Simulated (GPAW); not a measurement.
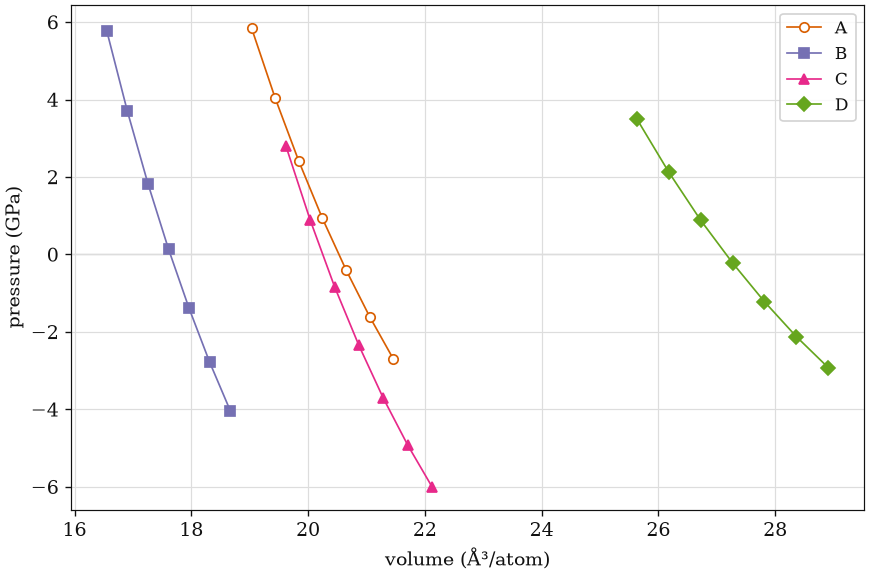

The plot gives the computed pressure against volume, with one curve for each compound, for CdS, MgS, MgSe and SnSe (all in space group Fm-3m (No. 225)). The labels are replaced by letters.

Computed with GPAW 26.7.0: PAW DFT in plane waves, on a grid or in atomic orbitals, no spin polarisation; energies at scaled volumes of the given cell, shape and fractions fixed, counted from the fit's minimum, third-order Birch-Murnaghan fit. Level: r2SCAN.

| setting | value |
| --- | --- |
| occupations | Fermi–Dirac |
| smearing width | 0.05 eV |
| potentials | GPAW PAW data sets (gpaw data 1.2.1) |

Question: Which letter stands for which compound?

Answer: A: MgSe; B: MgS; C: CdS; D: SnSe.

Note: the fit and the printed pressures may not fully agree, or the minimum may lie near the end of the range.

Timing: 4 timed runs behind this (r2SCAN equation of state; inputs of 2 atoms) took 6 to 8.2 min of wall time each, on one thread of Arm Neoverse V2 or Intel Xeon Platinum 8375C (Ice Lake). The hosts were shared with other jobs, which can slow a run.
